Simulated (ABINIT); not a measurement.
**Geometry relaxation, with input and output: BeNi (part 1 of 3)**

The run: geometry relaxation of BeNi (Pm-3m, 2 atoms in the cell). Method and program: Kohn-Sham DFT of a periodic cell, LDA, JTH PAW LDA v2.0, spin-polarised (ABINIT 10.8.3).

The structure derives from a Materials Project entry.

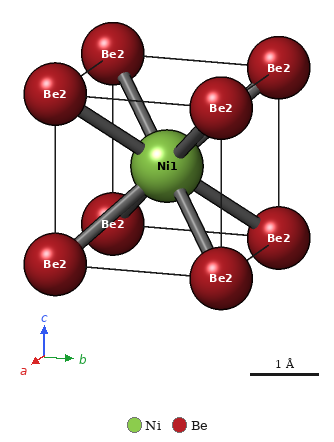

Figure 1. The structure as given in the input (ball-and-stick view of the cell of the calculation, seen slightly off an axis; atoms are numbered from 1 in the order of the input). Near neighbours in the crystal (not all of them lie inside the picture): Ni has 8 Be at 2.24 Å; Be has 8 Ni at 2.24 Å.

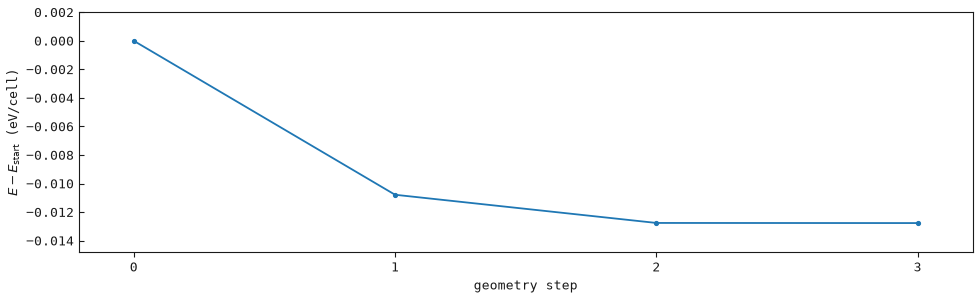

Figure 2. Progress of the relaxation, step by step (steps are counted from 0).

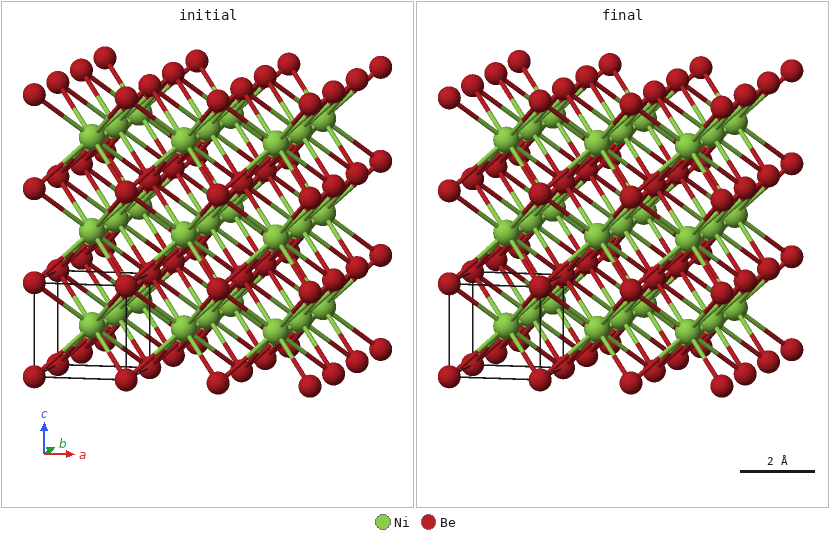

Figure 3. Before (left) and after (right) the relaxation, at one scale (ball-and-stick view of the cell of the calculation, repeated 3 × 3 × 3, seen slightly off an axis). The atoms keep their places relative to the cell (all moves are under 0.005 Å). Cell: a = b = c 2.587 → 2.558 Å (−1.1 %). Volume −3.4 %. Among the contacts that change: Ni1–Be2 2.240 → 2.215 Å. The space group stays Pm-3m (No. 221). After 3 geometry steps the energy has fallen by 12.8 meV per cell of the calculation. All forces vanish by symmetry, so only the cell relaxes. (Atoms are counted from 1 in the order of the input.)

These pictures come from the run below.

### Input
```
# Pseudopotentials
pp_dirpath "./"
pseudos "Ni.LDA_PW-JTH.xml, Be.LDA_PW-JTH.xml"

# Structure
acell 3*1.0
rprim
     4.8887207096     0.0000000000     0.0000000000
     0.0000000000     4.8887207096     0.0000000000
     0.0000000000     0.0000000000     4.8887207096
ntypat 2
znucl 28 4
natom 2
typat 1 2
chkprim 0
chksymtnons 0
tolsym 1.0e-6
xred
            1/2            1/2            1/2
            0.0            0.0            0.0

# Plane-wave basis
ecut 41.0
pawecutdg 63.0
ecutsm 0.5

# k points
kptopt 1
ngkpt 8 8 8
nshiftk 1
shiftk 0.0 0.0 0.0

# Exchange and correlation
ixc 7

# Bands and occupations
nband 16
occopt 3
tsmear 0.00183747

# Spin
nsppol 2
spinat
     0.0000000000     0.0000000000     1.0000000000
     0.0000000000     0.0000000000     0.0000000000

# SCF cycle
nstep 80
tolvrs 1.0e-10

# Output
iomode 3
prteig 0
prtebands 0
prtwf 0
prtden 0

# Relaxation
ionmov 2
optcell 2
ntime 50
tolmxf 2.0e-5
dilatmx 1.08
```

Launch command:
```bash
abinit run.abi > log 2>&1
```

### Log
```
.Version 10.8.3 of ABINIT
 Symmetries : space group Pm -3 m (#221); Bravais cP (primitive cubic)
================================================================================
 Values of the parameters that define the memory need of the present run
     intxc =       0    ionmov =       2      iscf =      17    lmnmax =      18
     lnmax =       6     mgfft =      32  mpssoang =       3    mqgrid =    3001
     natom =       2  nloc_mem =       2    nspden =       2   nspinor =       1
    nsppol =       2      nsym =      48    n1xccc =       1    ntypat =       2
    occopt =       3   xclevel =       1
       mpw =        1861          nfft =       32768          nkpt =          35
 PAW method is used; the additional fine FFT grid is defined by:
   mgfftf=        40    nfftf =     64000
================================================================================
================================================================================

--------------------------------------------------------------------------------
------------- Echo of variables that govern the present computation ------------
--------------------------------------------------------------------------------
 -outvars: echo values of preprocessed input variables --------
            acell      1.0000000000E+00  1.0000000000E+00  1.0000000000E+00 Bohr
              amu      5.86900000E+01  9.01218200E+00
          chkprim           0
      chksymtnons           0
          dilatmx      1.08000000E+00
             ecut      4.10000000E+01 Hartree
           ecutsm      5.00000000E-01 Hartree
           ionmov           2
              ixc           7
         kptrlatt        8    0    0      0    8    0      0    0    8
          kptrlen      3.91097657E+01
            natom           2
            nband          16
            ngfft          32      32      32
          ngfftdg          40      40      40
             nkpt          35
           nspden           2
           nsppol           2
            nstep          80
             nsym          48
            ntime          50
           ntypat           2
           occopt           3
          optcell           2
        pawecutdg      6.30000000E+01 Hartree
           prtden           0
        prtebands           0
           prteig           0
            prtwf           0
            rprim      4.8887207096E+00  0.0000000000E+00  0.0000000000E+00
                       0.0000000000E+00  4.8887207096E+00  0.0000000000E+00
                       0.0000000000E+00  0.0000000000E+00  4.8887207096E+00
          spgroup         221
           spinat      0.0000000000E+00  0.0000000000E+00  1.0000000000E+00
                       0.0000000000E+00  0.0000000000E+00  0.0000000000E+00
           tolmxf      2.00000000E-05
           tolsym      1.00000000E-06
           tolvrs      1.00000000E-10
           tsmear      1.83747000E-03 Hartree
            typat      1  2
           useylm           1
           xangst      1.2934997941E+00  1.2934997941E+00  1.2934997941E+00
                       0.0000000000E+00  0.0000000000E+00  0.0000000000E+00
            xcart      2.4443603548E+00  2.4443603548E+00  2.4443603548E+00
                       0.0000000000E+00  0.0000000000E+00  0.0000000000E+00
             xred      5.0000000000E-01  5.0000000000E-01  5.0000000000E-01
                       0.0000000000E+00  0.0000000000E+00  0.0000000000E+00
            znucl       28.00000    4.00000

================================================================================

 chkinp: Checking input parameters for consistency.

================================================================================
== DATASET  1 ==================================================================

--- !DatasetInfo
iteration_state: {dtset: 1, }
dimensions: {natom: 2, nkpt: 35, mband: 16, nsppol: 2, nspinor: 1, nspden: 2, mpw: 1861, }
cutoff_energies: {ecut:  41.0, pawecutdg:  63.0, }
electrons: {nelect:   2.20000000E+01, charge:   0.00000000E+00, occopt:   3.00000000E+00, tsmear:   1.83747000E-03, }
meta: {optdriver: 0, ionmov: 2, optcell: 2, iscf: 17, paral_kgb: 0, }
...

 Exchange-correlation functional for the present dataset will be:
  LDA: Perdew-Wang 92 LSD fit to Ceperley-Alder data - ixc=7
  J.P.Perdew and Y.Wang, PRB 45, 13244 (1992)

 Real(R)+Recip(G) space primitive vectors, cartesian coordinates (Bohr,Bohr^-1):
 R(1)=  4.8887207  0.0000000  0.0000000  G(1)=  0.2045525  0.0000000  0.0000000
 R(2)=  0.0000000  4.8887207  0.0000000  G(2)=  0.0000000  0.2045525  0.0000000
 R(3)=  0.0000000  0.0000000  4.8887207  G(3)=  0.0000000  0.0000000  0.2045525
 Unit cell volume ucvol=  1.1683842E+02 bohr^3
 Angles (23,13,12)=  9.00000000E+01  9.00000000E+01  9.00000000E+01 degrees

 Coarse grid specifications (used for wave-functions):

 getcut: wavevector=  0.0000  0.0000  0.0000  ngfft=  32  32  32
         ecut(hartree)=     47.822   => boxcut(ratio)=   2.10268

 Fine grid specifications (used for densities):

 getcut: wavevector=  0.0000  0.0000  0.0000  ngfft=  40  40  40
         ecut(hartree)=     73.483   => boxcut(ratio)=   2.12034

--- Pseudopotential description ------------------------------------------------
- pspini: atom type   1  psp file is ./Ni.LDA_PW-JTH.xml
 Pseudopotential format is: paw10
 basis_size (lnmax)=  6 (lmn_size= 18), orbitals=   0   0   1   1   2   2
 Spheres core radius: rc_sph= 1.81432190
 Shapefunction is SIN type: shapef(r)=[sin(pi*r/rshp)/(pi*r/rshp)]**2
 Radius for shape functions =  1.60094920
 Compensation charge density is not taken into account in XC energy/potential

- pspini: atom type   2  psp file is ./Be.LDA_PW-JTH.xml
 Pseudopotential format is: paw10
 basis_size (lnmax)=  4 (lmn_size=  8), orbitals=   0   0   1   1
 Spheres core radius: rc_sph= 1.60727588
 Shapefunction is SIN type: shapef(r)=[sin(pi*r/rshp)/(pi*r/rshp)]**2
 Radius for shape functions =  1.40108027
 Compensation charge density is not taken into account in XC energy/potential

   5.63514813E+02                                ecore*ucvol(ha*bohr**3)
--------------------------------------------------------------------------------

================================================================================

=== [ionmov= 2] Broyden-Fletcher-Goldfarb-Shanno method (forces)
================================================================================

--- Iteration: ( 1/50) Internal Cycle: (1/1)
--------------------------------------------------------------------------------

---SELF-CONSISTENT-FIELD CONVERGENCE--------------------------------------------

--- !BeginCycle
iteration_state: {dtset: 1, itime: 1, icycle: 1, }
solver: {iscf: 17, nstep: 80, nline: 4, wfoptalg: 10, }
tolerances: {tolvrs: 1.00E-10, }
...

     iter   Etot(hartree)      deltaE(h)  residm     nres2   difmagsph maxmagsph
 ETOT  1  -182.24329411748    -1.822E+02 2.655E+01 9.216E+01 2.078E-01 2.078E-01
 ETOT  2  -185.98958963051    -3.746E+00 5.759E-02 4.313E+02 1.753E-01 3.250E-02
 ETOT  3  -185.65606142739     3.335E-01 1.015E-01 9.407E+00 1.588E-01 1.913E-01
 ETOT  4  -185.64875739552     7.304E-03 1.439E-02 2.162E+00 1.781E-02 1.735E-01
 ETOT  5  -185.64830636722     4.510E-04 1.009E-02 3.734E-01 3.963E-02 1.338E-01
 ETOT  6  -185.64825124650     5.512E-05 7.493E-03 2.171E-01 5.026E-02 8.358E-02
 ETOT  7  -185.64817366995     7.758E-05 1.431E-03 1.512E-01 1.725E-02 6.633E-02
 ETOT  8  -185.64812880782     4.486E-05 5.230E-04 1.180E-03 3.775E-02 2.858E-02
 ETOT  9  -185.64813454760    -5.740E-06 9.967E-04 5.412E-03 9.934E-03 1.865E-02
 ETOT 10  -185.64813326662     1.281E-06 2.752E-04 1.191E-04 1.158E-02 7.064E-03
 ETOT 11  -185.64813357170    -3.051E-07 7.308E-04 6.494E-05 9.802E-03 2.738E-03
 ETOT 12  -185.64813358575    -1.405E-08 3.171E-04 2.420E-06 2.227E-03 5.113E-04
 ETOT 13  -185.64813358592    -1.648E-10 5.011E-04 2.724E-07 2.940E-04 2.173E-04
 ETOT 14  -185.64813358608    -1.624E-10 3.271E-04 2.994E-09 2.049E-04 1.237E-05
 ETOT 15  -185.64813358609    -5.002E-12 3.048E-04 9.704E-10 2.225E-05 9.883E-06
 ETOT 16  -185.64813358608     1.705E-12 3.001E-04 1.046E-10 8.300E-06 1.582E-06
 ETOT 17  -185.64813358609    -1.052E-12 1.998E-04 3.303E-13 1.900E-06 3.177E-07

 At SCF step   17       nres2   =  3.30E-13 < tolvrs=  1.00E-10 =>converged.

 Cartesian components of stress tensor (hartree/bohr^3)
  sigma(1 1)=  2.31411737E-04  sigma(3 2)=  0.00000000E+00
  sigma(2 2)=  2.31411737E-04  sigma(3 1)=  0.00000000E+00
  sigma(3 3)=  2.31411737E-04  sigma(2 1)=  0.00000000E+00

--- !ResultsGS
iteration_state: {dtset: 1, itime: 1, icycle: 1, }
comment   : Summary of ground state results
lattice_vectors:
- [  4.8887207,   0.0000000,   0.0000000, ]
- [  0.0000000,   4.8887207,   0.0000000, ]
- [  0.0000000,   0.0000000,   4.8887207, ]
lattice_lengths: [   4.88872,    4.88872,    4.88872, ]
lattice_angles: [ 90.000,  90.000,  90.000, ] # degrees, (23, 13, 12)
lattice_volume:   1.1683842E+02
convergence: {deltae: -1.052E-12, res2:  3.303E-13, residm:  1.998E-04, diffor: null, }
etotal    :  -1.85648134E+02
entropy   :   0.00000000E+00
fermie    :   3.82677534E-01
cartesian_stress_tensor: # hartree/bohr^3
- [  2.31411737E-04,   0.00000000E+00,   0.00000000E+00, ]
- [  0.00000000E+00,   2.31411737E-04,   0.00000000E+00, ]
- [  0.00000000E+00,   0.00000000E+00,   2.31411737E-04, ]
pressure_GPa:  -6.8084E+00
xred      :
- [  5.0000E-01,   5.0000E-01,   5.0000E-01, Ni]
- [  0.0000E+00,   0.0000E+00,   0.0000E+00, Be]
cartesian_forces: # hartree/bohr
- [ -0.00000000E+00,  -0.00000000E+00,  -0.00000000E+00, ]
- [ -0.00000000E+00,  -0.00000000E+00,  -0.00000000E+00, ]
force_length_stats: {min:   0.00000000E+00, max:   0.00000000E+00, mean:   0.00000000E+00, }
...

 Integrated electronic and magnetization densities in atomic spheres:
 ------------------------------------------------------------------------------------------------------------
 Radius=ratsph(iatom), smearing ratsm=  0.0000. Diff(up-dn)=approximate z local magnetic moment.
    Atom    Radius    up_density   dn_density  Total(up+dn)  Diff(up-dn)
    1 Ni   1.81432     7.956318     7.956318     15.912636    -0.000000
    2 Be   1.60728     1.311572     1.311572      2.623145    -0.000000
 ------------------------------------------------------------------------------------------------------------
  Sum:                 9.267890     9.267891     18.535781    -0.000000
 Total magnetization (from the atomic spheres):               -0.000000
 Total magnetization (exact up - dn):                         -0.000000

---OUTPUT-----------------------------------------------------------------------

 Cartesian coordinates (xcart) [bohr]
  2.44436035480000E+00  2.44436035480000E+00  2.44436035480000E+00
  0.00000000000000E+00  0.00000000000000E+00  0.00000000000000E+00
 Reduced coordinates (xred)
  5.00000000000000E-01  5.00000000000000E-01  5.00000000000000E-01
  0.00000000000000E+00  0.00000000000000E+00  0.00000000000000E+00
 Cartesian forces (fcart) [Ha/bohr]; max,rms= 0.00000E+00 0.00000E+00 (free atoms)
 -0.00000000000000E+00 -0.00000000000000E+00 -0.00000000000000E+00
 -0.00000000000000E+00 -0.00000000000000E+00 -0.00000000000000E+00
 Gradient of E wrt nuclear positions in reduced coordinates (gred)
  0.00000000000000E+00  0.00000000000000E+00  0.00000000000000E+00
  0.00000000000000E+00  0.00000000000000E+00  0.00000000000000E+00
 Scale of Primitive Cell (acell) [bohr]
  1.00000000000000E+00  1.00000000000000E+00  1.00000000000000E+00
 Real space primitive translations (rprimd) [bohr]
  4.88872070960000E+00  0.00000000000000E+00  0.00000000000000E+00
  0.00000000000000E+00  4.88872070960000E+00  0.00000000000000E+00
  0.00000000000000E+00  0.00000000000000E+00  4.88872070960000E+00
 Unitary Cell Volume (ucvol) [Bohr^3]=  1.16838421446671E+02
 Angles (23,13,12)= [degrees]
  9.00000000000000E+01  9.00000000000000E+01  9.00000000000000E+01
 Lengths [Bohr]
  4.88872070960000E+00  4.88872070960000E+00  4.88872070960000E+00
 Stress tensor in cartesian coordinates (strten) [Ha/bohr^3]
  2.31411736897932E-04  0.00000000000000E+00  0.00000000000000E+00
  0.00000000000000E+00  2.31411736897925E-04  0.00000000000000E+00
  0.00000000000000E+00  0.00000000000000E+00  2.31411736897912E-04
 Total energy (etotal) [Ha]= -1.85648133586085E+02

--- Iteration: ( 2/50) Internal Cycle: (1/1)
--------------------------------------------------------------------------------

---SELF-CONSISTENT-FIELD CONVERGENCE--------------------------------------------

--- !BeginCycle
iteration_state: {dtset: 1, itime: 2, icycle: 1, }
solver: {iscf: 17, nstep: 80, nline: 4, wfoptalg: 10, }
tolerances: {tolvrs: 1.00E-10, }
...

     iter   Etot(hartree)      deltaE(h)  residm     nres2   difmagsph maxmagsph
 ETOT  1  -185.68881009202    -1.857E+02 1.301E+01 6.840E+01 3.996E-07 3.996E-07
 ETOT  2  -185.93563829567    -2.468E-01 2.232E-02 4.794E+02 4.717E-06 4.318E-06
 ETOT  3  -185.64269061473     2.929E-01 6.138E-02 2.543E-01 2.323E-04 2.280E-04
 ETOT  4  -185.64888738976    -6.197E-03 2.384E-03 2.972E-01 2.039E-04 2.409E-05
 ETOT  5  -185.64871798220     1.694E-04 1.648E-04 1.465E-01 8.705E-07 2.396E-05
 ETOT  6  -185.64853203721     1.859E-04 1.488E-04 1.209E-03 4.689E-06 2.014E-05
 ETOT  7  -185.64853035493     1.682E-06 3.882E-05 2.440E-04 2.160E-06 1.798E-05
 ETOT  8  -185.64852986292     4.920E-07 3.173E-05 1.715E-06 4.169E-06 1.381E-05
 ETOT  9  -185.64852986283     8.944E-11 8.619E-05 1.517E-07 1.929E-06 1.188E-05
 ETOT 10  -185.64852986263     2.083E-10 2.430E-05 8.169E-10 2.085E-06 9.796E-06
 ETOT 11  -185.64852986263    -5.315E-12 1.227E-04 2.197E-09 2.111E-06 7.684E-06
 ETOT 12  -185.64852986263     2.188E-12 3.143E-05 1.118E-09 2.047E-06 5.638E-06
 ETOT 13  -185.64852986263     2.075E-12 1.407E-04 6.334E-11 3.229E-06 2.409E-06

 At SCF step   13       nres2   =  6.33E-11 < tolvrs=  1.00E-10 =>converged.

 Cartesian components of stress tensor (hartree/bohr^3)
  sigma(1 1)=  9.50264591E-05  sigma(3 2)=  0.00000000E+00
  sigma(2 2)=  9.50264591E-05  sigma(3 1)=  0.00000000E+00
  sigma(3 3)=  9.50264591E-05  sigma(2 1)=  0.00000000E+00
```

A run of the LDA cell relaxation behind this (2 atoms in its input) took 3.1 min (wall time) on one thread of Arm Neoverse V2. The host was shared, so the time is rough.
